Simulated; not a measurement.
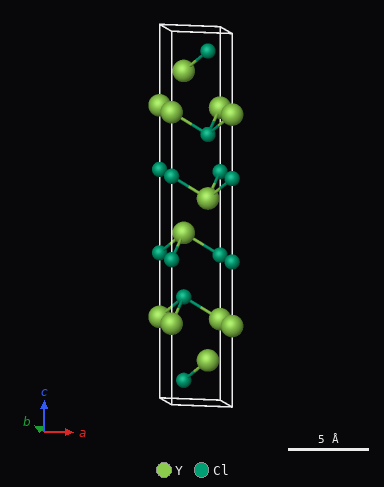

Structure drawing (ball-and-stick), viewed slightly off an axis. The box is the conventional unit cell; atoms on or close to its faces, edges and corners are drawn wherever they repeat.

Cell constants: a = 4.042 Å, b = 4.042 Å, c = 23.720 Å, α = 90.00°, β = 90.00°, γ = 120.00°.

Formula?

YCl. The cell holds 6 Y, 6 Cl, counting shared atoms by their share.

What kind of lattice is this?

Rhombohedral (trigonal R) lattice; the crystal system is trigonal.

Space group?

R-3m (No. 166), with Y on 6c and Cl on 6c.

What lies around Y?

Three Cl in a trigonal pyramidal arrangement at about 2.8 Å.

Describe the coordination of Cl.

Three Y in a trigonal pyramidal arrangement at about 2.8 Å.

It goes back to a structure as deposited in the Crystallography Open Database. The cell was then strained or its atoms displaced on purpose. The program was used for an electronic-structure calculation on it.

At this level of theory the run's own cell isn't at rest (force components up to 1.9 eV/Å), so its distances can differ from those at equilibrium, the more so the softer the solid.

The PBEsol single point behind this (4 atoms in its input) took 2 min of wall time on one thread of Arm Neoverse V1, with a peak memory of 1.1 GiB. Command: `dft run input.yaml --threads 1 --pin off --max-ram 2560MiB --backend cpu --events-out ev --progress --plain --runs-dir out`. The host was shared, so the time is rough. The program was a development build.
